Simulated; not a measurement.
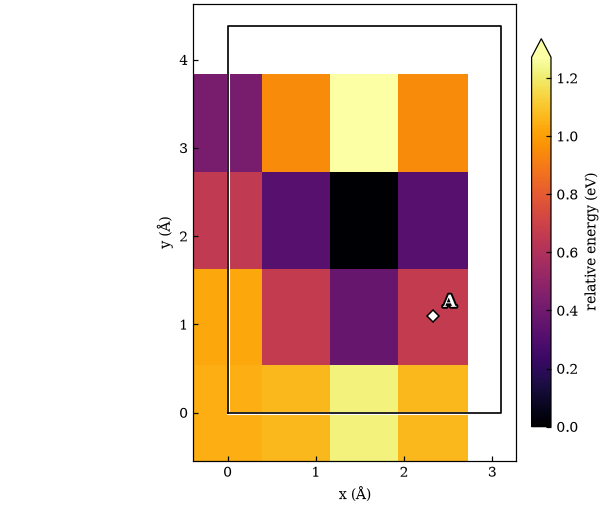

Cl on a SiC(110) slab cut from the F-43m phase, its upper half relaxed before the scan (32 atoms of substrate and one adsorbate in a 2 × 2 cell). Cl is moved over the surface cell; relaxed at each place: the height of the adsorbate's atoms; substrate rigid; the origin of the map has the adsorbate above C29. Places are given modulo a cell vector. The map is drawn in real space over the plane of the surface. The scan uses a 4 × 4 grid; 12 points were computed and 4 follow by symmetry. Places are given in fractions of the 1 × 1 surface cell. Energies: eV, counted from the lowest grid point. Energies and slopes of some neighbouring points disagree (a jump in structure or state, or too coarse a mesh). The magnetic moment jumps between some neighbouring points. Theory: DFT PBE, scalar-relativistic, plane waves, PAW. Settings: cutoff 420 eV, k-mesh 5×3×1, gaussian smearing 0.05 eV, spin-polarised.

In the figure: one coloured cell a grid point, the outline of one cell of the plane, one colour for all values above the top of the scale, the point A.

**Is A at rest? If not, where is it pushed?**

A, at (3/4, 1/4) of the cell vectors, is not a stationary point. The computed force is 0.87 eV/Å in the plane, pointing up and left in the picture (components −0.71 and 0.51 eV/Å).

PAW datasets: the set soft_1.

Cost: the run behind this (33 atoms in its input) needed 1.7 h (wall time) on 4 threads of Arm Neoverse V1. Launch command: `dft run input.yaml --threads 4 --pin off --max-ram 12288MiB --backend cpu --events-out ev --progress --plain --runs-dir out`. The host was shared, so the time is rough. The program was a development build.
